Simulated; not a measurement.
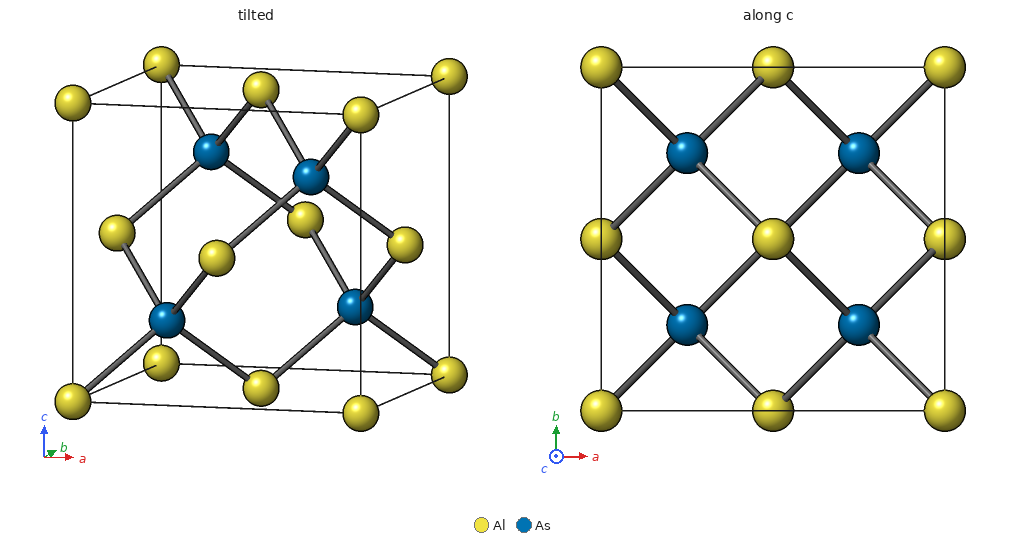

View slightly off an axis and along the c axis, drawn as a ball-and-stick model. The wireframe shows the conventional unit cell.

Unit-cell dimensions: a = 5.73 Å, b = 5.73 Å, c = 5.73 Å, α = 90.00°, β = 90.00°, γ = 90.00°.

Q: Count the atoms and give the formula.

A: AlAs. The cell holds 4 Al, 4 As, counting shared atoms by their share.

Q: To which lattice type does it belong?

A: Face-centred cubic.

Q: Give the prototype.

A: Zinc blende (sphalerite type).

Q: How far does the bonding extend?

A: The bonds build a three-dimensional framework.

The initial geometry was a structure listed in the Materials Project. Earlier steps of the study, as a rule a relaxation of our own, may have changed the cell and positions, so they can lie some per cent off the listed ones. The program was used for an electronic-structure calculation on it.

Timing: a run of the calculation behind this (2 atoms in its input) took 1.5 s on 4 threads of Arm Neoverse V2, with a peak memory of 0.32 GiB. The host was shared with other jobs. The program was a development build.
